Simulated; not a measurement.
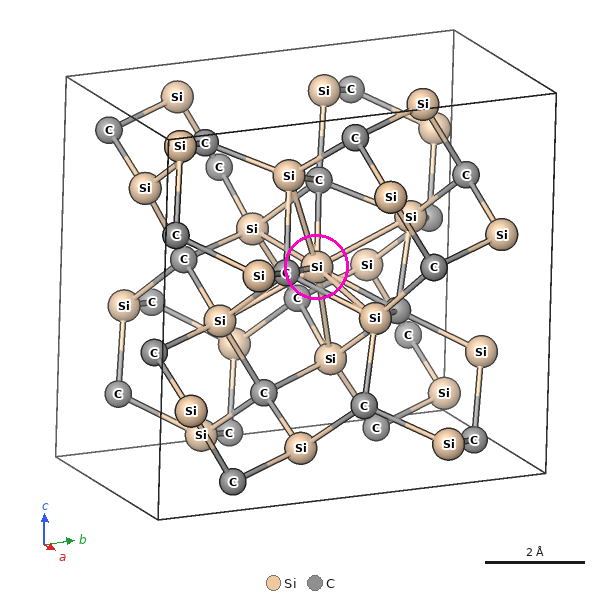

Crystal structure, ball-and-stick style, seen from a general direction. One supercell is framed, with atoms on its boundary repeated. The host is SiC, in a cell of 48 sites, and the cell is neutral. A ring marks the defect's site.

What imperfection does the supercell contain?

Answer. An interstitial silicon atom. It is bonded to six Si and three C (about 2.3 Å to Si, 1.9 Å to C).

The atoms were relaxed in the host's cell with DFT PBE, scalar-relativistic, plane waves, PAW.

Run time: the PBE relaxation behind this (49 atoms in its input) took 54 s of wall time on 4 threads of Arm Neoverse V1, with a peak memory of 1 GiB. The machine was shared with other jobs. The program was a development build.
